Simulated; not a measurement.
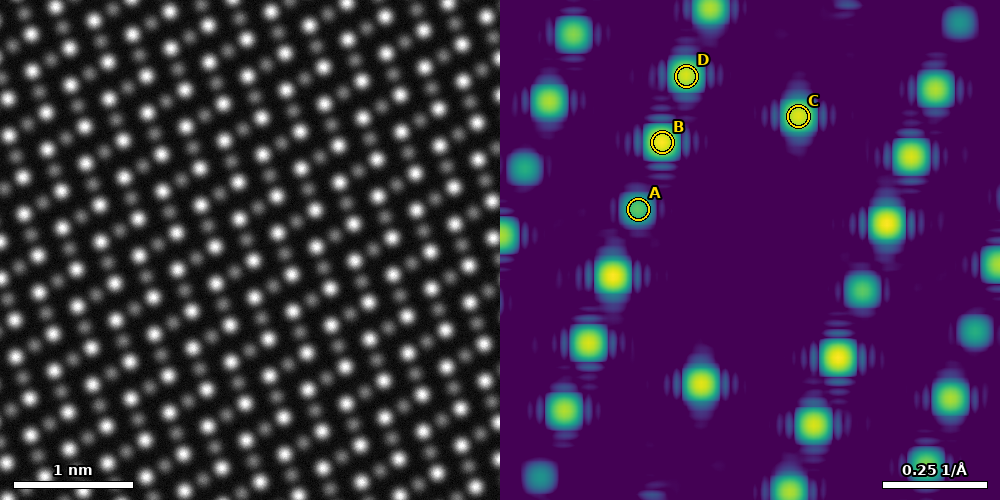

Z-contrast image of a crystal. Simulated incoherent Z contrast: every atom adds Z^1.6 spread by a probe of 0.87 Å full width; channelling and multiple scattering are left out. The display is stretched by a gamma of 0.65; percentages refer to the linear signal. Shot noise was added.

The right panel is the modulus of the image's Fourier transform on a logarithmic scale.

Which lattice spacings do the marked spots stand for, and what angle do A and B enclose?

Answer. A: 3.4 Å, B: 3.0 Å, C: 2.9 Å, D: 2.2 Å; A and B enclose about 31°.

The crystal is CrSb (P6_3/mmc, No. 194) along [100]; the spots are (010), (0 1 -1), (0 0 -2) and (0 1 -2). Atomic positions: the end point of a relaxation at fixed volume with DFT PBEsol, scalar-relativistic, plane waves, PAW.

Timing: the PBEsol fixed-volume relaxation behind this (4 atoms in its input) took 12 s of wall time on 4 threads (processor not recorded). The program was a development build.
